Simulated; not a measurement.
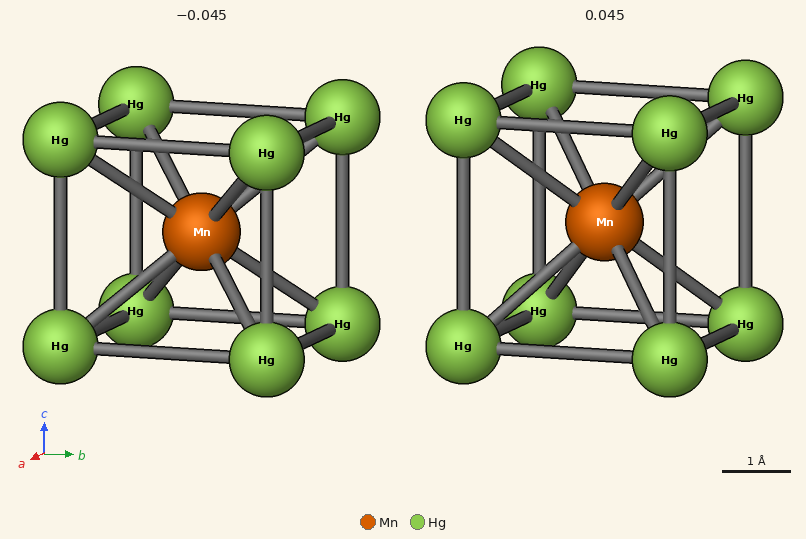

Solid MnHg (set up in Pm-3m), under strain along c alone (the other axes held, atoms fixed by symmetry), with energies (extrapolated to zero smearing) counted from the relaxed crystal, which is the row at zero. The picture shows the first and the last member. A ball-and-stick model of the cell of the calculation, seen slightly off an axis.

Computed with an electronic-structure code: DFT PBEsol, scalar-relativistic, plane waves, PAW. (plane-wave cutoff 420 eV; k-point mesh 14 × 14 × 14; occupations gaussian; smearing width 0.1 eV; collinear spin)

| strain | energy (meV/atom) | a (Å) | c (Å) |
| --- | --- | --- | --- |
| −0.045 | 11.46 | 3.239 | 3.094 |
| −0.03 | 4.88 | 3.239 | 3.142 |
| −0.015 | ? | ? | ? |
| 0.0 | 0.00 | 3.239 | 3.239 |
| 0.015 | 0.70 | 3.239 | 3.288 |
| 0.03 | 2.96 | 3.239 | 3.337 |
| 0.045 | 6.78 | 3.239 | 3.385 |

Q: One row is withheld. What does the calculation give there?

A: A parabola through three neighbouring rows (−0.045, −0.03, 0.0) gives, with Lagrange weights, (−0.3333)(11.46) + (1.0000)(4.88) + (0.3333)(0.00) = 1.06 meV/atom. The calculation gives 1.16 meV/atom (a = 3.239 Å, c = 3.191 Å). The estimate is 0.10 meV/atom too low. From the first member to the last: Hg–Hg 3.094 → 3.385 Å, Mn–Mn 3.094 → 3.385 Å, Hg–Mn 2.764 → 2.848 Å.

The whole series:

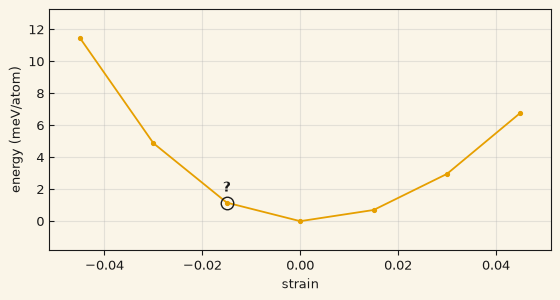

The cells carry a magnetic moment (3.5 to 3.8 μB per cell, summed over the sites, first to last member); only the order that this cell allows was tried.

Time and hardware: 7 of the runs behind this (PBEsol single point; inputs of 2 atoms) needed 20 to 23 s of wall time each (median 22 s), on one thread (processor not recorded). The program was a development build.
